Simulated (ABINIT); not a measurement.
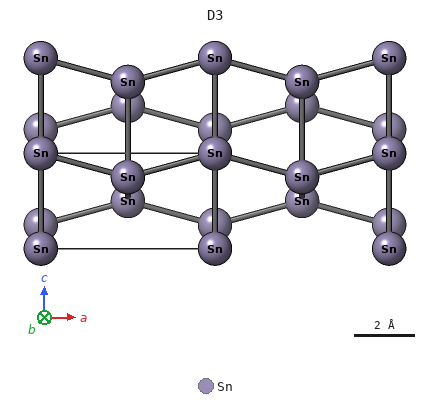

Crystalline Sn (set up in I4_1/amd), relaxed (cell and atoms) with several dispersion corrections. The picture shows the result with D3. Style: ball-and-stick. Shown: the conventional cell (2 times the calculation's cell), repeated 2 × 1 × 2 with one cell outlined, along the b axis. Lengths and directions refer to the drawn axes.

Computed with ABINIT 10.8.3: PBE, JTH PAW PBE v2.0. (plane-wave cutoff 598.7 eV; k-point mesh 7 × 7 × 7; occupations fermi-dirac; smearing width 0.05 eV; no spin polarisation)

| dispersion correction | volume (Å³/atom) | a (Å) | c (Å) |
| --- | --- | --- | --- |
| none | ? | ? | ? |
| D3 | 27.804 | 5.881 | 3.216 |
| D3(BJ) | 27.153 | 5.824 | 3.202 |
| D2 | 26.911 | 5.758 | 3.247 |

Q: Fill in the missing row.

A: With none the volume is the largest of the series, above D3 (27.804). The calculation gives 28.377 Å³/atom (a = 5.906 Å, c = 3.254 Å). In order of volume: D2 < D3(BJ) < D3 < none; the spread is 5.4 %.

Whether another phase lies lower wasn't checked.

Wall-clock times with 2 atoms in the input: PBE+D3 cell relaxation, 4.7 min; PBE+D3(BJ) cell relaxation, 5.8 min; PBE+D2 cell relaxation, 6.7 min; PBE cell relaxation, 7.7 min. They ran on one thread of Arm Neoverse V1. Launch command: `abinit run.abi > log 2>&1`. This isn't a like-for-like benchmark. The hosts were shared, so the times are rough.
